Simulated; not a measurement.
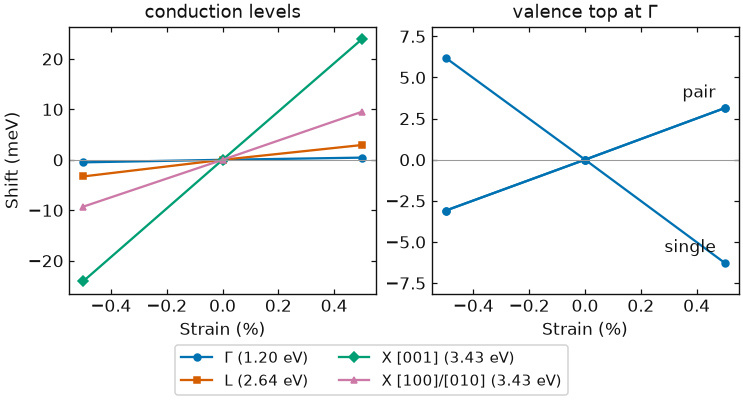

Shifts of the lowest conduction level at the points named, against the centre of the valence top at Γ (unstrained energies in the legend), and the splitting of that top about its centre. Directions are on the cubic axes.

System: zincblende AgI, space group F-43m (No. 216), 2 atoms in the primitive cell, in a cell relaxed beforehand; cubic a = 6.450 Å. Here the cell is stretched along z by ±0.5 %, with x and y held, and the atoms are carried along without relaxing. Level of theory: PBEsol, built-in PAW set, no spin polarisation, no spin-orbit coupling, 8×8×8 k mesh, 420 eV cutoff.

### How fast does each conduction level move?

For each 1 % of strain: +1 meV at Γ, +6 meV at L, +48 meV at X [001] and +19 meV at X [100]/[010].

### What shear deformation potential follows for the X levels?

For the X levels E[001] − E[100] = Ξu (εzz − εxx), and the splitting is +29 meV for 1 %, so Ξu = 2.9 eV.

### How does the valence top split?

The threefold valence top splits at 19 meV for each 1 % of strain; under tension the single level lies below the pair. With E(single) − E(pair) = 3b (εzz − εxx), b = −0.62 eV.

Spin-orbit coupling is left out, which matters for I. The PAW data sets were made with another functional. LDA, GGA and most meta-GGA functionals understate gaps. Spin-orbit coupling, left out here, splits this threefold top even without strain.

Cost: 3 timed runs behind this (inputs of 2 atoms) needed 3.9 to 7.2 s of wall time each, on one thread of Intel Xeon Platinum 8488C (Sapphire Rapids). Launch command: `dft run input.yaml --threads 1 --pin off --max-ram 3072MiB --backend cpu --events-out ev --progress --plain --runs-dir out`. The hosts were shared, and the program was a development build.
